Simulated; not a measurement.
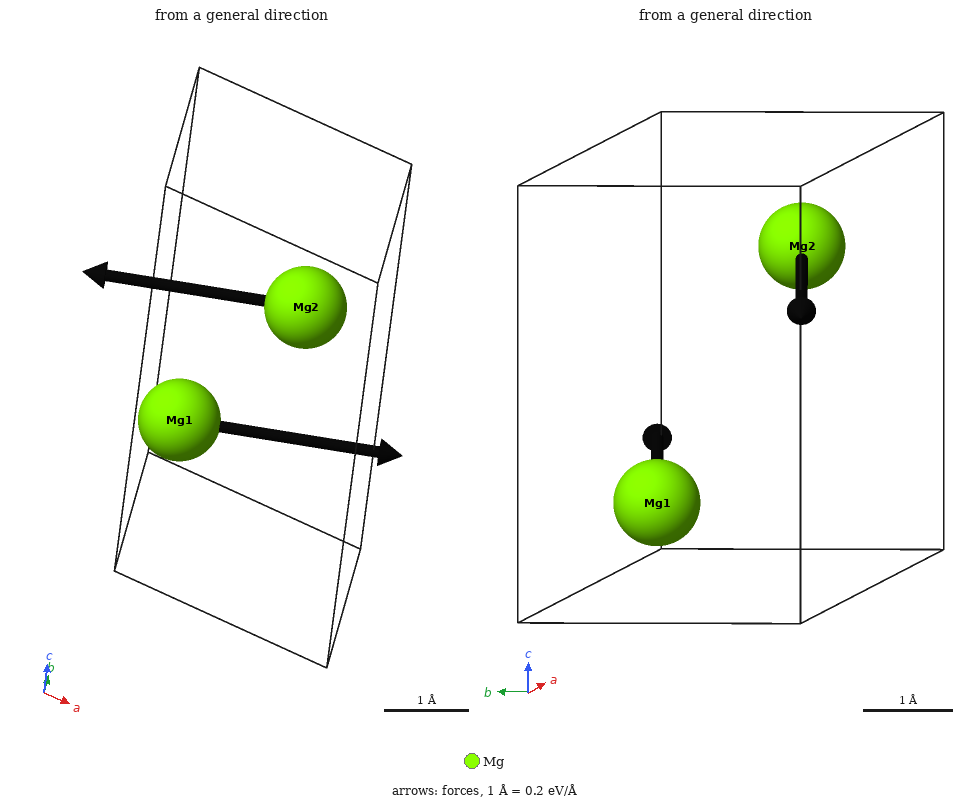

This spheres-only model is shown from two general directions. The wireframe shows the simulation cell. The arrows are the computed forces on the atoms.

System: Mg. Electronic-structure method: DFT PBE, scalar-relativistic, plane waves, PAW. Parameters: plane-wave cutoff 420 eV, an 18×18×10 k-point mesh, Gaussian smearing of 0.15 eV, no spin polarisation.

> Are the atoms in equilibrium?

No. The atoms still feel forces of up to about 0.45 eV/Å, far above a usual threshold of 0.01 to 0.03 eV/Å.

> Find the atom with the largest force.

Mg1 and Mg2, about 0.45 eV/Å.

It goes back to a structure as deposited in the Crystallography Open Database. The cell was then strained or its atoms displaced on purpose. It was run through an electronic-structure code as a DFT input.

Timing: the PBE single point behind this (2 atoms in its input) took 39 s of wall time on one thread of virtual AMD Turin (Zen 5), with a peak memory of 0.76 GiB. The host was shared, and the program was a development build.
